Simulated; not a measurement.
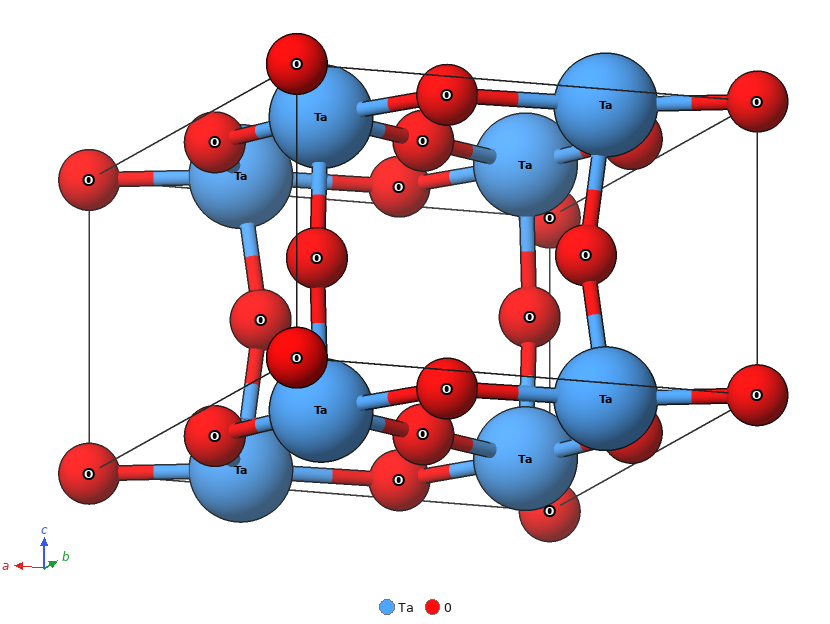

Drawn in the ball-and-stick manner and seen from a general direction. Atoms at the boundary of the conventional unit cell (the box) are drawn once for each face, edge or corner they touch.

Pairs joined by sticks: O–Ta up to 2.42 Å (cut-off distances).

**What is the chemical formula?**

Ta$_{2}$O$_{5}$. The cell holds 4 Ta, 10 O, counting shared atoms by their share.

**What are the crystal system and the lattice centring?**

Primitive orthorhombic.

**Determine the space group.**

Pbam (No. 55), with Ta on 4g, O on 4h, O on 2a and O on 4g.

**Describe the bonded network.**

The bonds build a three-dimensional framework.

Origin of the cell: a structure listed in the Materials Project. Earlier steps of the study, as a rule a relaxation of our own, may have changed the cell and positions, so they can lie some per cent off the listed ones. It went into a calculation with the program.

Time and hardware: the run behind this (14 atoms in its input, 2 SCF iterations) took 67 s of wall time on 4 threads of Intel Xeon at 2.5 GHz (Skylake/Cascade Lake), with a peak memory of 1.3 GiB. The host was shared with other jobs. The program was a development build.
